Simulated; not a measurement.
Single-point calculation, with input and output: GaAs (part 2 of 2)

The same run, continued: GaAs (F-43m, 32 atoms in the cell); DFT LDA, scalar-relativistic, plane waves, PAW, no spin polarisation; cutoff 420 eV, 3×3×3 k-mesh, Gaussian smearing of 0.02 eV. The structure derives from a Materials Project entry. It belongs to a series of runs on one base structure; here: the perfect crystal in a cell of 32 atoms.

Output, continued
```
  k-point 1: bands = ["-27.0892", "-27.0892", "-27.0890", "-27.0885", "-27.0885", "-27.0884", "-27.0883", "-27.0883", "-27.0883", "-27.0883", ... 59 levels left out ..., "-27.0770", "-27.0770", "-27.0770", "-27.0770", "-27.0770", "-27.0768", "-27.0768", "-27.0768", "-27.0764", "-27.0764", "-27.0764", "-6.8266", "-6.8237", "-6.8237", "-6.8136", "-6.8062", "-6.8062", "-6.8062", "-6.8062", "-6.8051", "-6.8051", "-6.7878", "-6.7878", "-6.7878", "-6.7878", "-6.7659", "-6.7292", "-6.7069", "-6.7045",
      "-6.6967", "-6.6932", "-6.6897", "-6.6897", "-6.6897", "-6.6897", "-6.6866", "-6.6866", "-6.6866", "-6.6866", "-6.6839", "-6.6839", "-6.6839", "-6.6839", "-6.6810", "-6.6810", "-6.6781", "-6.6765", "-6.6765", "-6.6765", "-6.6765", "-6.6738", "-6.6738", "-6.6699", "-6.6661", "-6.6652", "-6.6652", "-6.6628", "-6.6628", "-6.6603", "-6.6484", "-6.6484", "-6.6471", "-6.6375", "-6.6375", "-6.6351", "-6.6306", "-6.6306", "-6.6306", "-6.6306",
      "-6.6304", "-6.6304", "-6.6304", "-6.6304", "-6.6292", "-6.6272", "-6.6252", "-6.6240", "-6.6233", "-6.6233", "-6.6233", "-6.6233", "-6.6228", "-6.6215", "-6.6215", "-6.6215", "-6.6215", "-6.6198", "-6.6198", "-6.6159", "-6.6150", "-6.6150", "-4.5156", "-3.8920", "-3.3573", "-3.3573", "-3.3573", "-3.3573", "-2.8584", "-2.8584", "-2.6209", "-2.6209", "-2.6209", "-2.6209", "-2.4213", "-2.4213", "-2.3275", "-2.1181", "1.3292", "1.6158",
      "1.6944", "1.6944", "1.7191", "1.7191", "1.7191", "1.7191", "2.2947", "2.2947", "2.7039", "2.7039", "2.7039", "2.7039", "4.0182", "4.1014", "4.6282", "4.7788", "4.7788", "4.7788", "4.7788", "4.8916", "4.8916", "5.2614", "5.2614", "5.4586", "5.4586", "5.6564", "5.8758", "5.8758", "5.8758", "5.8758", "6.0475", "6.1002", "6.1002", "6.1284", "6.2063", "6.3805", "6.3805", "6.3805", "6.3805", "6.9838",
      "6.9838", "6.9838", "6.9838", "7.5176", "7.6904", "8.1182", "9.8440", "10.0895", "10.0895", "10.1187", "10.3749", "10.6034", "10.6034", "10.7116", "10.7116", "10.7116", "10.7116", "10.8132", "11.0915", "11.0915", "11.0915", "11.0915", "11.3605", "11.6357", "11.6357", "12.0109", "12.0602", "12.0602", "12.1494", "12.3927", "12.3927", "12.3927", "12.3927", "12.6299", "12.6299", "12.6299", "12.6299", "12.6847", "12.8018", "12.9159",
      "13.2615", "13.2615", "13.7315", "13.7315", "13.7315", "13.7315", "13.8590", "14.1313", "14.4589", "14.4589", "14.4589"]
  k-point 2: bands = ["-27.0888", "-27.0888", "-27.0888", "-27.0885", "-27.0885", "-27.0885", "-27.0885", "-27.0885", "-27.0885", "-27.0885", ... 59 levels left out ..., "-27.0769", "-27.0769", "-27.0767", "-27.0767", "-27.0767", "-27.0767", "-27.0767", "-27.0767", "-27.0767", "-27.0767", "-27.0767", "-6.8161", "-6.8161", "-6.8161", "-6.8161", "-6.8161", "-6.8161", "-6.8060", "-6.8060", "-6.8060", "-6.8037", "-6.8037", "-6.8037", "-6.7799", "-6.7569", "-6.7569", "-6.7569", "-6.6987", "-6.6987",
      "-6.6987", "-6.6967", "-6.6967", "-6.6967", "-6.6935", "-6.6935", "-6.6853", "-6.6853", "-6.6853", "-6.6807", "-6.6807", "-6.6807", "-6.6772", "-6.6772", "-6.6772", "-6.6762", "-6.6762", "-6.6762", "-6.6762", "-6.6762", "-6.6762", "-6.6737", "-6.6737", "-6.6737", "-6.6674", "-6.6674", "-6.6674", "-6.6674", "-6.6674", "-6.6674", "-6.6412", "-6.6412", "-6.6412", "-6.6391", "-6.6391", "-6.6391", "-6.6391", "-6.6391", "-6.6391", "-6.6302",
      "-6.6302", "-6.6302", "-6.6295", "-6.6295", "-6.6295", "-6.6243", "-6.6243", "-6.6234", "-6.6234", "-6.6234", "-6.6205", "-6.6205", "-6.6205", "-6.6196", "-6.6196", "-6.6196", "-6.6196", "-6.6196", "-6.6196", "-6.6174", "-6.6174", "-6.6174", "-4.0925", "-4.0925", "-4.0925", "-3.5471", "-2.9916", "-2.9916", "-2.9916", "-2.7648", "-2.7648", "-2.7648", "-2.3508", "-2.3508", "-2.3508", "-2.3508", "-2.3508", "-2.3508", "1.6101", "1.6101",
      "1.6101", "1.6101", "1.6101", "1.6101", "1.6693", "1.6693", "1.6693", "2.4451", "2.4451", "2.4451", "2.7085", "4.3981", "4.3981", "4.3981", "4.5124", "4.5124", "4.5124", "4.5124", "4.5124", "4.5124", "5.4097", "5.4097", "5.4097", "5.4937", "5.4937", "5.4937", "5.7634", "5.7634", "5.7634", "5.7634", "5.7634", "5.7634", "6.0935", "6.0935", "6.0935", "6.5344", "6.5344", "6.5344", "7.2357", "7.2357",
      "7.2357", "7.2748", "7.2748", "7.3004", "7.3004", "7.3004", "9.3838", "10.2982", "10.2982", "10.2982", "10.3484", "10.3484", "10.3484", "10.5065", "10.5065", "10.5065", "10.6831", "10.6831", "10.6831", "10.6831", "10.6831", "10.6831", "11.8673", "11.8673", "11.8673", "12.0424", "12.0424", "12.0424", "12.6608", "12.6608", "12.6608", "12.9145", "12.9145", "12.9240", "12.9240", "12.9240", "12.9240", "12.9240", "12.9240", "13.3165",
      "13.3165", "13.3165", "13.8038", "13.8038", "13.8038", "14.0180", "14.0180", "14.0180", "14.2947", "14.2947", "14.2947"]
  k-point 3: bands = ["-27.0892", "-27.0888", "-27.0888", "-27.0888", "-27.0888", "-27.0887", "-27.0887", "-27.0887", "-27.0881", "-27.0881", ... 59 levels left out ..., "-27.0769", "-27.0769", "-27.0769", "-27.0769", "-27.0768", "-27.0768", "-27.0768", "-27.0768", "-27.0766", "-27.0766", "-27.0766", "-6.8227", "-6.8227", "-6.8158", "-6.8158", "-6.8158", "-6.8158", "-6.8083", "-6.7984", "-6.7984", "-6.7984", "-6.7984", "-6.7817", "-6.7817", "-6.7817", "-6.7817", "-6.7493", "-6.6977", "-6.6977",
      "-6.6887", "-6.6887", "-6.6887", "-6.6887", "-6.6882", "-6.6882", "-6.6882", "-6.6882", "-6.6868", "-6.6868", "-6.6868", "-6.6868", "-6.6850", "-6.6850", "-6.6850", "-6.6850", "-6.6786", "-6.6786", "-6.6786", "-6.6786", "-6.6714", "-6.6714", "-6.6709", "-6.6709", "-6.6656", "-6.6656", "-6.6656", "-6.6656", "-6.6623", "-6.6623", "-6.6466", "-6.6421", "-6.6421", "-6.6370", "-6.6370", "-6.6370", "-6.6370", "-6.6363", "-6.6363", "-6.6363",
      "-6.6363", "-6.6318", "-6.6233", "-6.6233", "-6.6233", "-6.6233", "-6.6228", "-6.6228", "-6.6228", "-6.6228", "-6.6226", "-6.6226", "-6.6226", "-6.6226", "-6.6226", "-6.6198", "-6.6198", "-6.6198", "-6.6198", "-6.6188", "-6.6188", "-6.6160", "-4.2969", "-3.6870", "-3.6870", "-3.6870", "-3.6870", "-3.1233", "-2.9345", "-2.9345", "-2.9345", "-2.9345", "-2.2168", "-2.2168", "-2.2168", "-2.2168", "-2.0820", "-2.0820", "1.3827", "1.3827",
      "1.5624", "1.5624", "1.5624", "1.5624", "1.6042", "1.6042", "1.6042", "1.6042", "2.7591", "3.7484", "3.7484", "3.7484", "3.7484", "4.2926", "4.2926", "4.2926", "4.2926", "4.7556", "4.7556", "4.8967", "4.8967", "5.3793", "5.3793", "5.3793", "5.3793", "5.4666", "5.9253", "5.9253", "6.0902", "6.0902", "6.0902", "6.0902", "6.3571", "6.3571", "6.3571", "6.3571", "6.6981", "6.6981", "6.6981", "6.6981",
      "7.0317", "7.0317", "7.0317", "7.0317", "7.1795", "7.1795", "9.6801", "9.8208", "9.8208", "9.8208", "9.8208", "10.6983", "10.7069", "10.7069", "10.7069", "10.7069", "10.7830", "11.3210", "11.4174", "11.4174", "11.6013", "11.6013", "11.6013", "11.6013", "11.6510", "11.6510", "11.9898", "11.9898", "11.9898", "11.9898", "12.7304", "12.7304", "12.7304", "12.7304", "13.0459", "13.0459", "13.0459", "13.0459", "13.3007", "13.3007",
      "13.3007", "13.3007", "13.5297", "13.5297", "13.5673", "13.5673", "13.5673", "13.5673", "13.9159", "13.9159", "13.9159"]
```

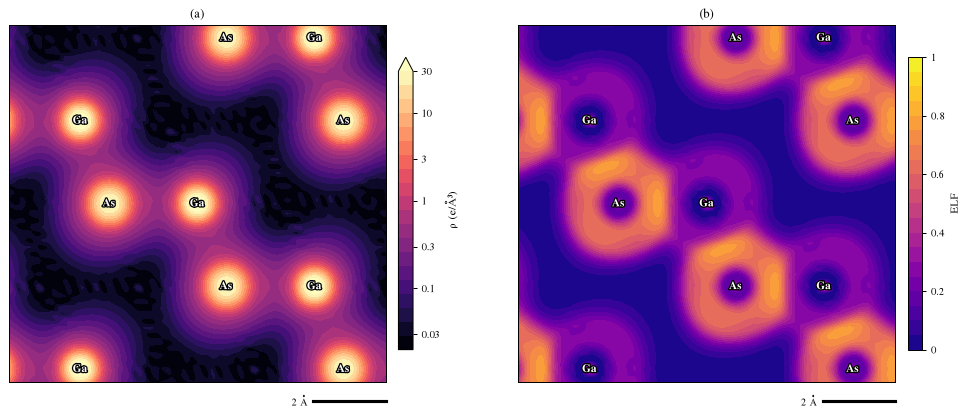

Fig. 1: (a) valence charge density (pseudo); (b) ELF on the (100) plane of the calculation cell. Atoms in the plane: Ga and As. The density dies away to nearly zero in the voids. In a PAW calculation such maps are meaningful between the atoms, not at the nuclei.

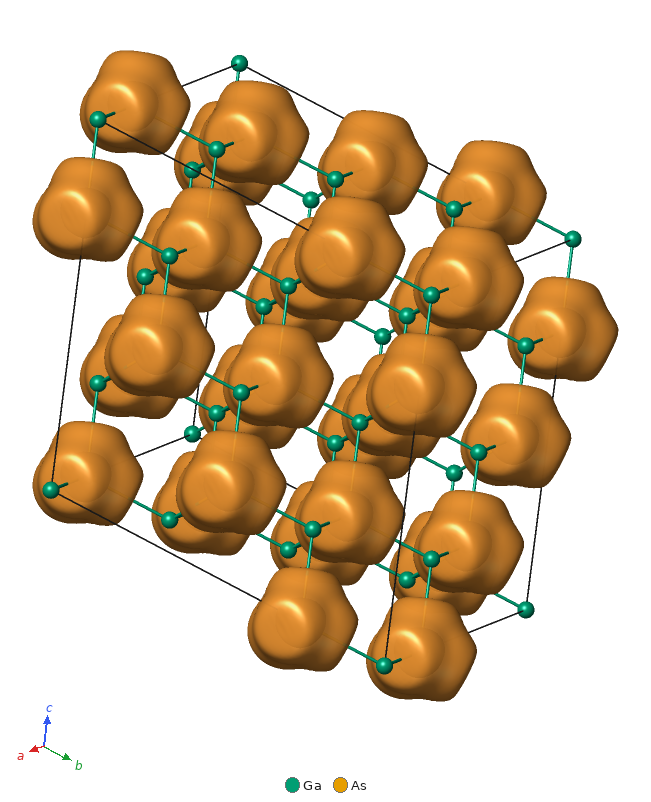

Fig. 2: Isosurface of the ELF at 0.55 (orange), seen slightly off an axis. Core shells and regions of very low density are left out. Sticks mark near contacts. The outline is the calculation cell.

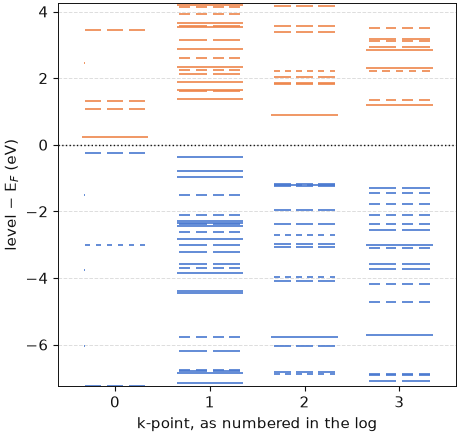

Fig. 3: Kohn–Sham levels near the Fermi level (dotted) at the few k-points that the log prints; levels within 0.02 eV of each other stand side by side. Among these points the highest filled and lowest empty levels are 0.49 eV apart, which is the gap on the mesh.

Results in brief

```json
{"quantity": "outcome", "value": "converged"}
{"quantity": "space group (tolerance 0.01 Å)", "value": "F-43m (216)"}
{"quantity": "electrons treated", "value": "448"}
{"quantity": "free energy", "value": "−135700.7411 eV"}
{"quantity": "Fermi energy", "value": "8.482 eV"}
{"quantity": "gap on the k-point mesh", "value": "0.49 eV"}
{"quantity": "pressure", "value": "−0.03 GPa"}
{"quantity": "largest force (length of the vector)", "value": "under 0.001 eV/Å"}
{"quantity": "wall time", "value": "48 s (CPU time 2.5 min)"}
{"quantity": "peak memory", "value": "3.2 GiB"}
```

Hardware used: 4 threads of Intel Xeon at 2.7 GHz. The host was shared with other jobs. The program was a development build.
